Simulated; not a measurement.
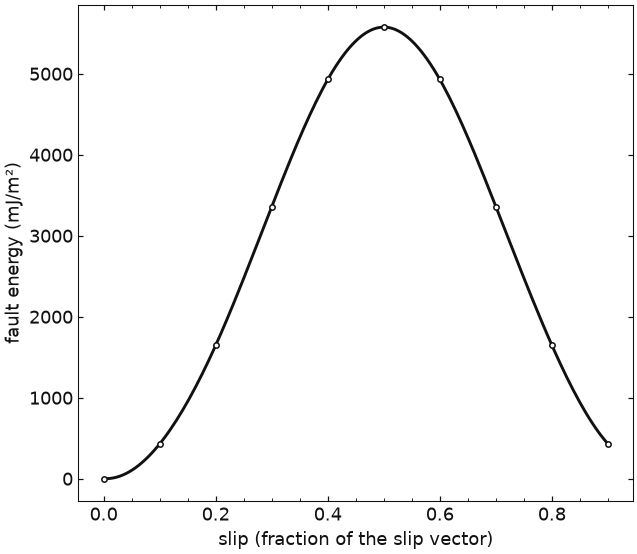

The figure shows the fault energy against slip for Al₂Ru, space group I4/mmm (No. 139).

Structure:
```
CELL_PARAMETERS angstrom
-3.12136 0.00000 0.00000
0.00000 -3.12136 0.00000
0.00000 0.00000 16.84621
ATOMIC_POSITIONS crystal
Al 0.50000 0.50000 0.36929
Al 0.00000 0.00000 0.11929
Al 0.50000 0.50000 0.86929
Al 0.00000 0.00000 0.61929
Al 0.00000 0.00000 0.96021
Al 0.50000 0.50000 0.71021
Al 0.00000 0.00000 0.46021
Al 0.50000 0.50000 0.21021
Ru 0.00000 0.00000 0.28975
Ru 0.50000 0.50000 0.03975
Ru 0.00000 0.00000 0.78975
Ru 0.50000 0.50000 0.53975
```

How it was computed, with an electronic-structure code: rigid slide of a crystal across a plane by tilting cell vector c, one fault a cell, unrelaxed, by plane-wave density functional theory with PAW datasets, free energies less that of the undisturbed cell; scalar-relativistic. Level: PBEsol, no spin polarisation.

```csv
setting,value
wave cutoff,420 eV
k mesh,15×15×3
occupations,Gaussian
smearing width,0.15 eV
k shift,"(0, 0, 0) (mesh steps)"
start,relaxed
height of the cut,0 (fraction of cell vector c)
slip vector,"(1, 0) (multiples of cell vectors a and b)"
```

The points at slip 0.6, 0.7, 0.8 and 0.9 follow from computed ones by symmetry.

Q: How high is the barrier to slip, and is there a metastable fault?

A: The highest fault energy among the points, a lower bound to the barrier to rigid slip along this vector, is 5570 mJ/m² at slip 0.5; no local minimum, hence no metastable fault, shows among the points.

Q: What does the calculation give for the spacing at cut?

A: 1.34 Å.

Timing: 6 of the runs behind this (PBEsol single point; inputs of 12 atoms) took 14 to 60 s of wall time each (median 53 s), on 2 threads of Intel Xeon Platinum 8488C (Sapphire Rapids). Launch command: `dft run input.yaml --threads 2 --pin off --max-ram 5120MiB --backend cpu --events-out ev --progress --plain --runs-dir out`. The hosts were shared with other jobs. The program was a development build.
